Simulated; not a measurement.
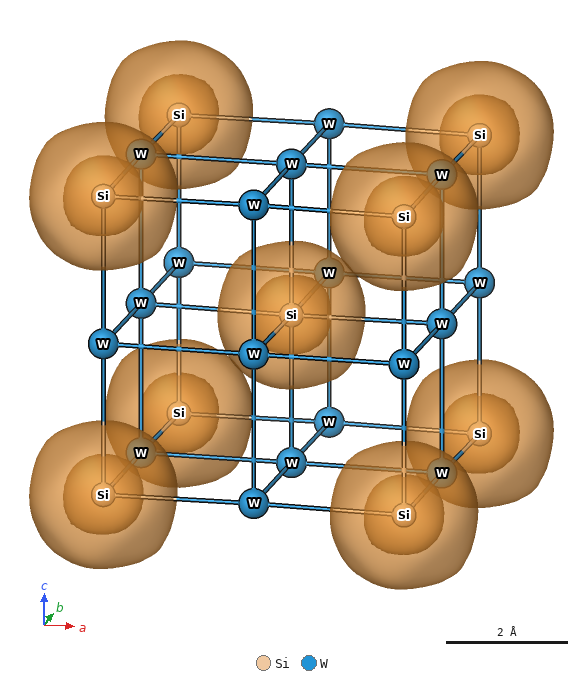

Figure. SiW$_{3}$. Isosurface of the ELF at 0.55 (orange), seen slightly off an axis. Only the valence region is drawn (cores and ρ < 0.01 e/Å³ removed). Sticks mark near contacts.

Space group I4mm; a cell that goes back to a database of computed crystals (as listed there, or changed since), not necessarily the ambient phase.

Computed with DFT PBEsol, scalar-relativistic, plane waves, PAW.

Core electrons are frozen (PAW), and the valence fields are smoothed inside the atomic spheres.

Where are the electrons localised?

At this value the surface marks out two regions wrapped around Si (the valence shell of each), counted in one cell of 8 atoms. Regions shared between cells count once. Along the contacts the grid gives the following. Si–W (2.55 Å): the ELF peaks at about 0.75 in the valence shell of Si, 0.9 Å from its nucleus, and is about 0.50 at the midpoint. W–W (2.58 Å): the ELF is about 0.40 at the midpoint.

Metal or insulator at this level of theory?

It is gapless in this calculation (a metal or semimetal).

Time and hardware: the PBEsol single point behind this (8 atoms in its input) needed 86 s on 2 threads of Intel Xeon at 2.5 GHz (Skylake/Cascade Lake), with a peak memory of 0.87 GiB. The host was shared, so the time is rough. The program was a development build.
